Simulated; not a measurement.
# Energy of TiAl along a strain of the cell

System: TiAl (2 atoms in the cell).
Method: DFT PBEsol, scalar-relativistic, plane waves, PAW, no spin polarisation.

The 5 runs differ only in the geometry, by a strain of the cell at fixed fractional positions. Against run 3, the strain is εxx = η and εyy = η. The structure derives from a Materials Project entry.

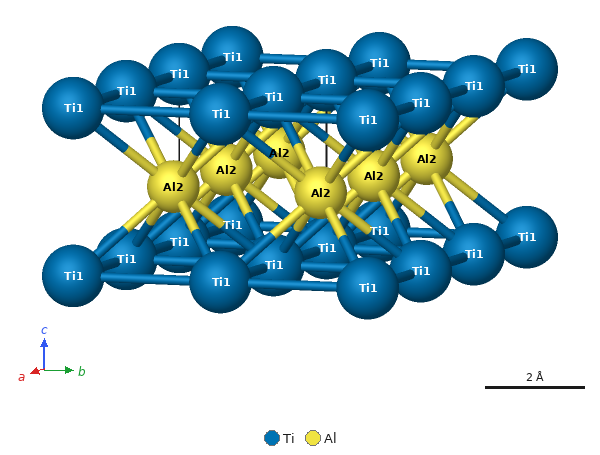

Figure 1. The structure of run 3 (ball-and-stick view of the cell of the calculation, repeated 3 × 2 × 1, seen slightly off an axis; atoms are numbered from 1 in the order of the input). An atom can appear more than once, as a periodic image.

## Input of run 3
```yaml
crystal:
  lattice:
    - [3.179064, 0.0, 0.0]
    - [0.0, 3.179064, 0.0]
    - [0.0, 0.0, 3.43338912]
  atoms:
    - { symbol: Ti, position: [0.0, 0.0, 0.0] }
    - { symbol: Al, position: [0.5, 0.5, 0.5] }
basis:
  ecutwfc: 420
kpoints:
  mp_grid: { grid: [16, 16, 16] }
hamiltonian:
  xc: pbesol
scf:
  occupations: { method: gaussian, width: 0.15 }
output:
  forces: true
  stress: true
  eigenvalues: true
```

Command:
```bash
dft run input.yaml --threads 1 --pin off --max-ram 2560MiB --backend cpu --events-out ev --progress --plain --runs-dir out
```

Run 2 differs from it as follows:
```diff
-    - [3.179064, 0.0, 0.0]
-    - [0.0, 3.179064, 0.0]
+    - [3.05190144, 0.0, 0.0]
+    - [0.0, 3.05190144, 0.0]
```

## Results, with one run withheld

| run | strain parameter η (%) | free energy per atom, from the lowest run given (meV) | pressure (GPa) |
| --- | --- | --- | --- |
| 1 | −8.0000 | 0.00 | 9.47 |
| 2 | −4.0000 | ? | ? |
| 3 | 0.0000 | 66.72 | −9.50 |
| 4 | 4.0000 | 186.75 | −14.59 |
| 5 | 8.0000 | 340.10 | −17.73 |

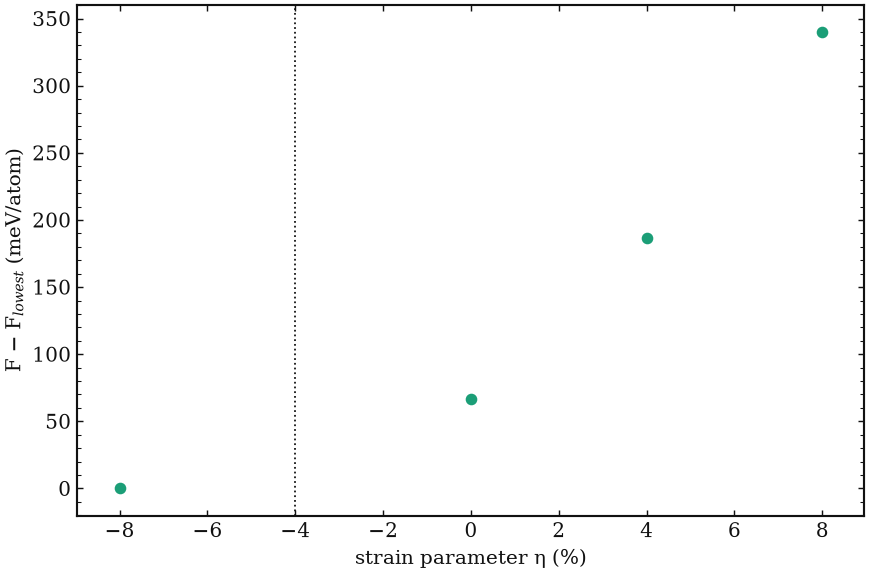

Figure 2. Free energy per atom of the runs given; the dotted line marks run 2.

What should run 2 give?

A quadratic polynomial in the coordinate, fitted to the 4 runs given, misses them by at most 5.34 meV per atom. With x = η − 1.0000, it reads F = 93.708 + 24.548 x + 1.5624 x² (meV per atom). At run 2 it gives 10.03 meV per atom, and the run itself gives −3.03. The fit has its minimum at η = −6.8559 %.

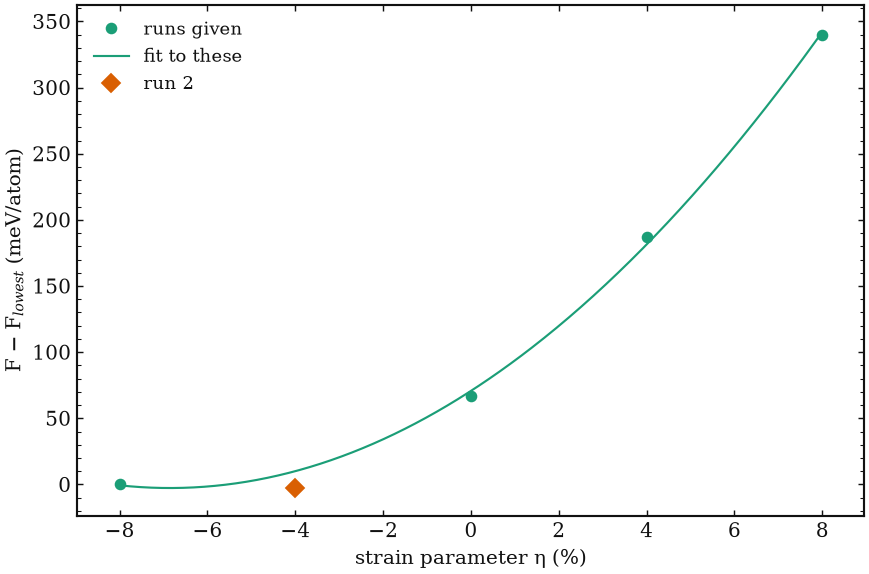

Figure 3. The fit and the withheld run.

## Output, shortened to warnings, some set-up lines, iterations and results (run 2)
```
Basis set: ecut = 420 eV, 643 PW (Γ), exchange–correlation on 48×48×48 points (8 copies of the dense FFT grid, shifted against one another)
Symmetry: 16 space group operations
k-points: 405 of 4096
Initial density: superposition of atomic densities (neutral atoms: chi_scale 0, normalization atom), corrected by the library's trained network
[...]
SCF iter   1: F=—  HF=-2999.065022 eV  |F-HF|=—  |Δ(HF+E_count)|=         —  Δρ=3.72e-3  dr2=7.57e-3  ethr=1.77e-3  ⟨swp⟩=5.0  Hψ=24472  notcnv=0
SCF iter   2: F=—  HF=-2999.063945 eV  |F-HF|=—  |Δ(HF+E_count)|=   1.08e-3  Δρ=2.77e-3  dr2=4.71e-3  ethr=5.04e-5  ⟨swp⟩=1.0  Hψ=8100  notcnv=0
SCF iter   3: F=—  HF=-2999.062799 eV  |F-HF|=—  |Δ(HF+E_count)|=   1.15e-3  Δρ=4.02e-4  dr2=3.49e-5  ethr=3.14e-5  ⟨swp⟩=2.1  Hψ=5903  notcnv=0  defer=1
SCF iter   4: F=—  HF=-2999.062759 eV  |F-HF|=—  |Δ(HF+E_count)|=   4.03e-5  Δρ=6.44e-5  dr2=4.93e-7  ethr=2.32e-7  ⟨swp⟩=3.0  Hψ=8110  notcnv=0
SCF iter   5: F=-2999.062759 eV  HF=-2999.062759 eV  |F-HF|=7.89e-9  |Δ(HF+E_count)|=   3.31e-8  Δρ=8.70e-6  dr2=2.09e-8  ethr=3.29e-9  ⟨swp⟩=2.3  Hψ=6394  notcnv=0
SCF iter   6: F=-2999.062759 eV  HF=-2999.062759 eV  |F-HF|=1.10e-9  |Δ(HF+E_count)|=   1.60e-9  Δρ=1.90e-6  dr2=1.52e-9  ethr=1.39e-10  ⟨swp⟩=2.4  Hψ=15447  notcnv=0
SCF 1 converged in 6 iterations: F = -2999.062759 eV  dr2 = 1.52e-9
SCF converged after 6 iterations
Free energy (F): -2999.062759 eV
Harris-Foulkes:  -2999.062759 eV  (|F-HF|=1.10e-9)
Internal energy: -2999.033904 eV  (E = F + TS)
E sigma→0 (E₀):  -2999.048332 eV
Entropy (-TS):   -0.028855 eV (-14.427 meV/atom)
Fermi energy:    11.311823 eV
--- Per-component energies (eV) ---
  E_band       = -161.670423
  E_kinetic    = 296.701381
  E_local      = -1025.119155  (includes V_loc(G=0)·N_el)
  E_nonlocal   = 20.706643
  E_hartree    = 436.207050
  E_xc         = -136.680319
  E_vxc        = -151.406781  (∫ρ·V_xc dr)
  E_paw        = -1477.903698  (= ΣΔE_a)
  E_vpaw       = -174.966448  (= ΣTr[D̂ρ^β])
  E_aug_tail   = 0.000114  (compensation charges beyond the density's cutoff)
  E_ewald      = -1113.104444
  E_core_change = 0.158523  (= ΣΔE_core)
  E_smearing   = -0.028855  (= −TS)
  E_closure    = 0.000000  (closes the sum)
  Σ components = -2999.062759   (vs F -2999.062759, Δ=0.00e0)
--- Forces (eV/Å), atoms counted from 1 ---
  atom   1  Ti    -0.00000000     0.00000000     0.00000000
  atom   2  Al     0.00000000    -0.00000000     0.00000000
  max |Σ_I F_I| component: 1.48e-31 eV/Å
--- Stress (GPa, compression-positive) ---
       -4.532880       0.000000       0.000000
        0.000000      -4.532880       0.000000
        0.000000       0.000000       3.647259
  P = ⅓ Tr σ = -1.8062 GPa (-18.062 kbar)
```

Run times: 5 timed runs behind this (PBEsol single point; inputs of 2 atoms) took 1.4 to 3 s of wall time each (median 2.7 s), on one thread of AMD EPYC 9R45 (Zen 5). The hosts were shared with other jobs. The program was a development build.
